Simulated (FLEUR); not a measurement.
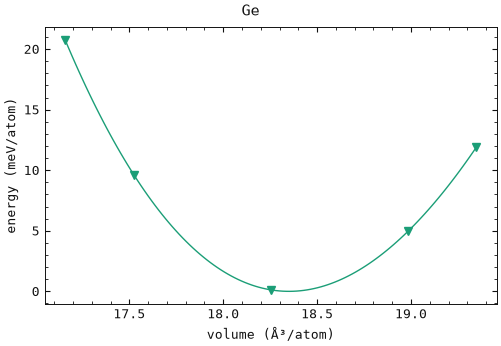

Plotted: energy against volume for Ge, space group Cmcm (No. 63).

Cell as given: a = 2.991 Å, b = 2.991 Å, c = 4.728 Å, α = 90.00°, β = 90.00°, γ = 120.33°; 2 atoms.

Method: all-electron LAPW DFT, no spin polarisation; energies at scaled volumes of the given cell, shape and fractions fixed, counted from the fit's minimum, third-order Birch-Murnaghan fit (FLEUR MaX-R8.1 (later development tree)). Level: SCAN.

k mesh 10×10×6; occupations Fermi–Dirac; smearing width 0.05 eV; potentials all electron; program settings basis FLAPW, kmax 4.1 1/bohr.

**Give the fitted equation-of-state parameters.**

A third-order Birch–Murnaghan fit gives V0 = 18.35 Å³/atom, B0 = 76.8 GPa and B′ = 4.0.

Limits of the calculation: the atomic fractions, and in a volume scan the shape, are frozen while scaling, which makes layered, chain and framework solids too stiff.

The computed values:

| volume (Å³/atom) | energy (meV/atom) |
| --- | --- |
| 17.16 | 20.74 |
| 17.52 | 9.63 |
| 18.25 | 0.12 |
| 18.98 | 4.96 |
| 19.35 | 11.92 |
